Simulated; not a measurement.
## Electronic structure of Sn7O16 (cell charge −3, with a compensating background) (cell with a defect) in real space

```yaml
crystal:
  lattice:
    - [-4.82652, 4.82837, 0.00000]
    - [-4.82652, -4.82837, 0.00000]
    - [4.82652, 0.00000, 6.47633]
  atoms:
    - { symbol: Sn, position: [0.86233, 0.36335, 0.72661] }
    - { symbol: Sn, position: [0.12291, 0.62394, 0.24786] }
    - { symbol: Sn, position: [0.38356, 0.88459, 0.76917] }
    - { symbol: Sn, position: [0.49658, 0.49756, 0.99517] }
    - { symbol: Sn, position: [0.74923, 0.75035, 0.50053] }
    - { symbol: Sn, position: [0.99871, 0.99966, 0.99935] }
    - { symbol: Sn, position: [0.24721, 0.24826, 0.49645] }
    - { symbol: O, position: [0.49152, 0.20124, 0.98527] }
    - { symbol: O, position: [0.75430, 0.46403, 0.51062] }
    - { symbol: O, position: [0.99620, 0.68705, 0.99436] }
    - { symbol: O, position: [0.24971, 0.94056, 0.50138] }
    - { symbol: O, position: [0.30601, 0.12403, 0.24794] }
    - { symbol: O, position: [0.56397, 0.36951, 0.73904] }
    - { symbol: O, position: [0.81883, 0.62397, 0.24785] }
    - { symbol: O, position: [0.07279, 0.87848, 0.75672] }
    - { symbol: O, position: [0.93992, 0.12392, 0.24785] }
    - { symbol: O, position: [0.17307, 0.36947, 0.73902] }
    - { symbol: O, position: [0.42698, 0.62392, 0.24786] }
    - { symbol: O, position: [0.68191, 0.87847, 0.75674] }
    - { symbol: O, position: [0.49147, 0.78392, 0.98514] }
    - { symbol: O, position: [0.75426, 0.04670, 0.51049] }
    - { symbol: O, position: [0.99621, 0.30735, 0.99436] }
    - { symbol: O, position: [0.24964, 0.56088, 0.50139] }
```

Spin-polarised.

Method: DFT PBE, scalar-relativistic, plane waves, PAW.

The density is the valence pseudo-density of a PAW calculation; it isn't the true density close to the nuclei.

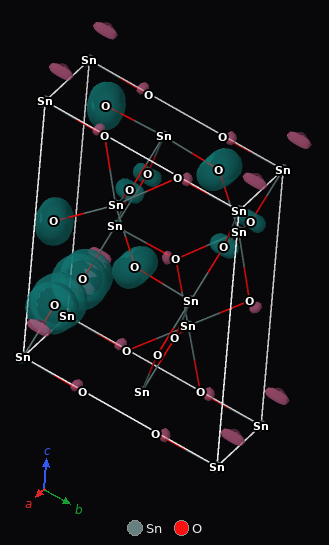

Figure 1. Isosurfaces of the magnetisation density (up minus down) at +0.01 (teal) and −0.01 e/Å³ (pink), seen slightly off an axis. Sticks mark near contacts.

### Describe the spin distribution.

The largest spin moments sit on O: +0.3 μB (×2) in one cell of 23 atoms, with smaller moments on other sites: O (up to +0.05 μB): parallel main moments (a ferromagnetic arrangement) in this solution. The cell of the calculation (23 atoms) carries 1.0 μB of net spin moment.

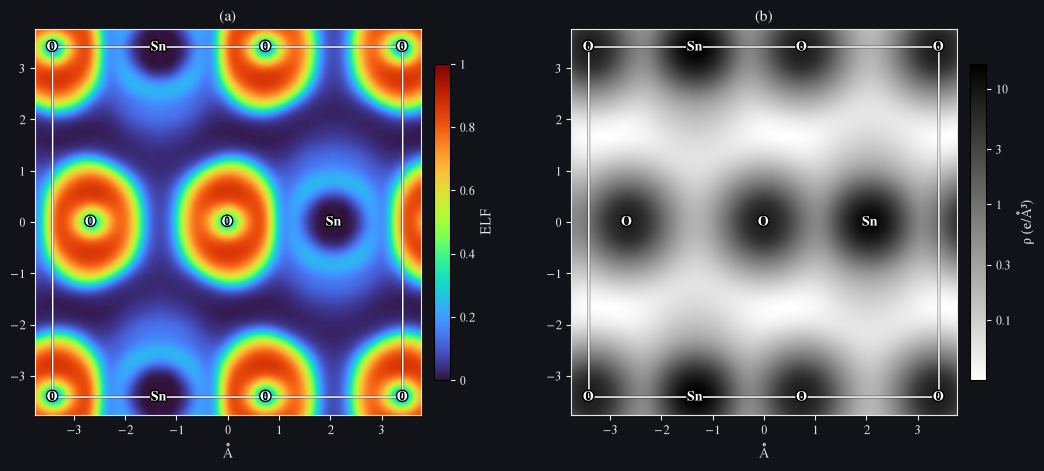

Figure 2. (a) ELF; (b) valence pseudo-density on the (001) plane of the calculation cell.

### Describe what can be read from this map.

- Atoms in the plane: Sn and O.
- Sn–O (2.08 Å): ρ at the midpoint is about 0.64 e/Å³; the ELF peaks at about 0.80 in the valence shell of O, 0.6 Å from its nucleus, and is about 0.25 at the midpoint (no shared electron pair shows on this line).
- Between the atoms the lowest density in this plane is 0.03 e/Å³.
- The ELF also peaks beside O, away from the bonds: non-bonding electrons, paired or unpaired.

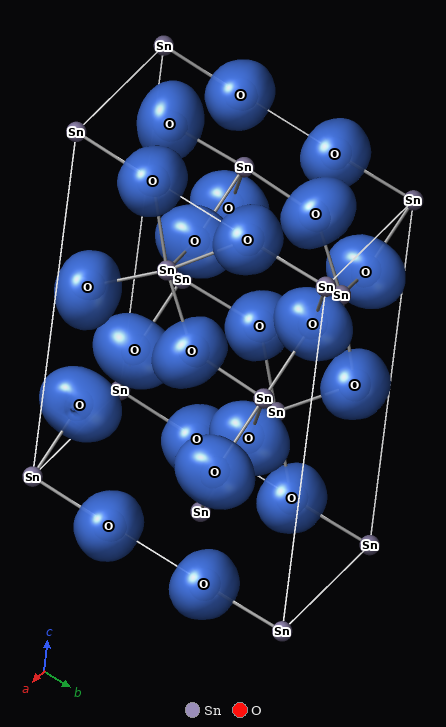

Figure 3. Isosurface of the electron localisation function at 0.7 (blue), seen slightly off an axis. Only the valence region is drawn (cores and ρ < 0.01 e/Å³ removed). Sticks mark near contacts.

### Identify the bonds, lone pairs and shells in this picture.

The ELF exceeds this value in 16 regions wrapped around O (the valence shell of each), counted in one cell of 23 atoms. Any copies at cell faces, edges or corners count once. Profiles from the grid: Sn–O (1.99 Å): the ELF peaks at about 0.80 in the valence shell of O, 0.6 Å from its nucleus, and is about 0.25 at the midpoint (no localised pair shows between them). Sn–O (2.04 Å): the ELF peaks at about 0.80 in the valence shell of O, 0.6 Å from its nucleus, and is about 0.25 at the midpoint (no shared electron pair shows on this line).

### Does the calculation make it a metal, or give it a gap?

It is metallic or semimetallic at this level of theory: no gap opens.

The PBE relaxation behind this (23 atoms in its input) took 5.3 min of wall time on 4 threads of Arm Neoverse V1, with a peak memory of 1.4 GiB. Command: `dft run input.yaml --threads 4 --pin off --max-ram 10240MiB --backend cpu --events-out ev --progress --plain --runs-dir out`. The host was shared, so the time is rough. The program was a development build.
